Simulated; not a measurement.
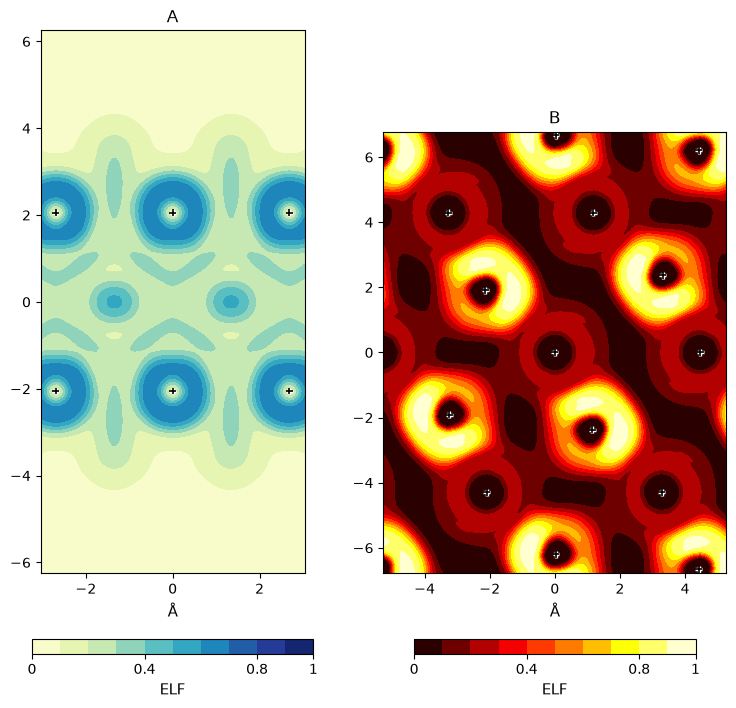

The ELF of 2 systems, each on a plane through atoms (crosses mark nuclei in the plane).

Theory: DFT PBEsol, scalar-relativistic, plane waves, PAW.

System 1: Ru (slab), the (11̄0) plane of the calculation cell, a cut from vacuum to vacuum. Computed without spin polarisation.

System 2: InP3, the (110) plane of the conventional cell. Space group R-3m.

```yaml
crystal:
  lattice:
    - [7.42997, 0.00000, 0.00000]
    - [-3.71499, 6.43455, 0.00000]
    - [0.00000, 0.00000, 9.83813]
  atoms:
    - { symbol: In, position: [0.00000, 0.00000, 0.27328] }
    - { symbol: In, position: [0.66667, 0.33333, 0.60661] }
    - { symbol: In, position: [0.33333, 0.66667, 0.93995] }
    - { symbol: In, position: [0.66667, 0.33333, 0.06005] }
    - { symbol: In, position: [0.33333, 0.66667, 0.39339] }
    - { symbol: In, position: [0.00000, 0.00000, 0.72672] }
    - { symbol: P, position: [0.51784, 0.48216, 0.27687] }
    - { symbol: P, position: [0.18451, 0.81549, 0.61020] }
    - { symbol: P, position: [0.85117, 0.14883, 0.94354] }
    - { symbol: P, position: [0.51784, 0.03568, 0.27687] }
    - { symbol: P, position: [0.18451, 0.36901, 0.61020] }
    - { symbol: P, position: [0.85117, 0.70235, 0.94354] }
    - { symbol: P, position: [0.96432, 0.48216, 0.27687] }
    - { symbol: P, position: [0.63099, 0.81549, 0.61020] }
    - { symbol: P, position: [0.29765, 0.14883, 0.94354] }
    - { symbol: P, position: [0.14883, 0.85117, 0.05646] }
    - { symbol: P, position: [0.81549, 0.18451, 0.38980] }
    - { symbol: P, position: [0.48216, 0.51784, 0.72313] }
    - { symbol: P, position: [0.70235, 0.85117, 0.05646] }
    - { symbol: P, position: [0.36901, 0.18451, 0.38980] }
    - { symbol: P, position: [0.03568, 0.51784, 0.72313] }
    - { symbol: P, position: [0.14883, 0.29765, 0.05646] }
    - { symbol: P, position: [0.81549, 0.63099, 0.38980] }
    - { symbol: P, position: [0.48216, 0.96432, 0.72313] }
```

Q: Which map belongs to which system?

A: Panel A is system 1, Ru: the plane holds Ru. Ru–Ru (2.69 Å): the ELF is about 0.30 at the midpoint. Panel B is system 2, InP3: the plane holds In and P. In–P (2.64 Å): the ELF peaks at about 0.90 in the valence shell of P, 0.8 Å from its nucleus, and is about 0.55 at the midpoint.

Wall-clock times: PBEsol cell relaxation (8 atoms), 23 s on 2 threads of Intel Xeon 6975P-C (Granite Rapids); PBEsol relaxation (3 atoms), 42 s on one thread of AMD EPYC 7R43 (Zen 3). Launch command of the longer: `dft run input.yaml --threads 1 --pin off --max-ram 2560MiB --backend cpu --events-out ev --progress --plain --runs-dir out`. Each time covers all that its run computed. The hosts were shared with other jobs. The program was a development build.
